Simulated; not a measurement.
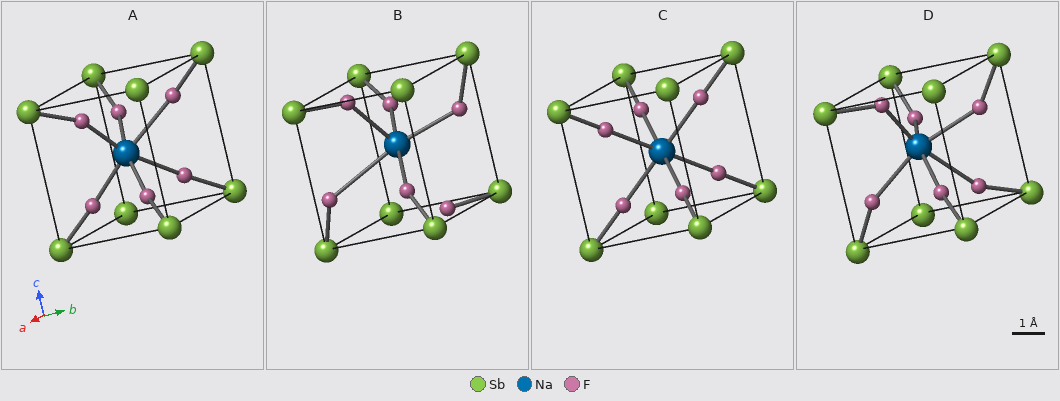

A Born-Oppenheimer molecular dynamics run of an 8-atom cell of NaSbF6 (set up in Fm-3m), 120 fs long. 4 frames in shuffled order; frame C is the first. A ball-and-stick model of the reduced simulation cell, seen slightly off an axis. Atoms are followed out of the cell. Bonds to atoms that aren't drawn are left out. Lengths and directions refer to the drawn axes.

All numbers below come from DFT, PAW plane waves, PBE. Run with plane-wave cutoff 420 eV; k-point mesh 3 × 3 × 3; cold smearing 0.15 eV; Nosé-Hoover thermostat (NVT); set temperature 2000 K; time step 3 fs.

Put the frames in order of time.

C, A, D, B, at 0 fs, 24 fs, 72 fs, 120 fs; the root-mean-square distance from the start grows as 0.00, 0.25, 0.50, 0.74 Å. In the second half of the run the atoms are, in the root-mean-square, this far from where they began (common drift taken out): F 0.68 Å, Na 0.29 Å, Sb 0.07 Å. The run lasts only 120 fs, too short to tell vibration from diffusion.

The run behind this (8 atoms in its input) took 2.7 min (wall time) on 2 threads of Arm Neoverse V1. Launch command: `dft run input.yaml --threads 2 --pin off --max-ram 2560MiB --backend cpu --events-out ev --progress --plain --runs-dir out`. The host was shared with other jobs. The program was a development build.
